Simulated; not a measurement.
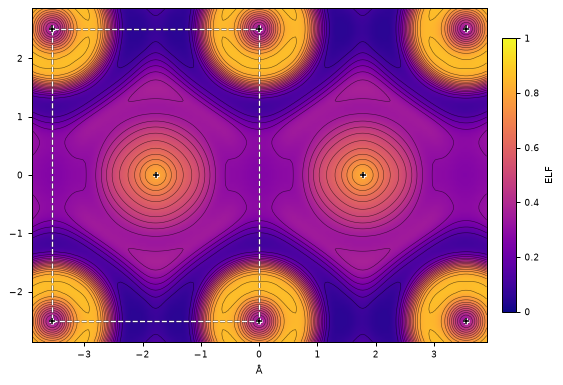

The ELF on a plane through atoms (crosses mark nuclei in the plane).

All numbers below come from an electronic-structure code, DFT PBEsol, scalar-relativistic, plane waves, PAW.

Candidates:
A. Cu, a = 2.86 Å, b = 2.86 Å, c = 2.77 Å, α = 90.00°, β = 90.00°, γ = 90.00°. Space group I4/mmm; a structure from a database of computed crystals, not necessarily the ambient phase; changed on purpose from its base cell (biaxial strain in the a-b plane, c and atoms relaxed: -1.0 %); computed without spin polarisation.
B. BaNiS2, a = 4.34 Å, b = 4.34 Å, c = 8.76 Å, α = 90.00°, β = 90.00°, γ = 90.00°. Space group P4/nmm; the program warned that a starting moment wasn't kept; spin-polarised, but the moments vanished.
C. YAu, a = 3.55 Å, b = 3.55 Å, c = 3.55 Å, α = 90.00°, β = 90.00°, γ = 90.00°. Space group Pm-3m.

Which system is this?

Answer. Candidate C: YAu on the (110) plane of the conventional cell, which holds Y and Au. Y–Au (3.07 Å): the ELF is about 0.25 at the midpoint; no shared electron pair shows on this line.

Time and hardware: 3 timed runs behind this (PBEsol cell relaxation; inputs of 2 to 8 atoms) took 12 s to 7 min of wall time each, on 1 to 2 threads of AMD EPYC 7R43 (Zen 3) or Arm Neoverse V2. The hosts were shared with other jobs. The program was a development build.
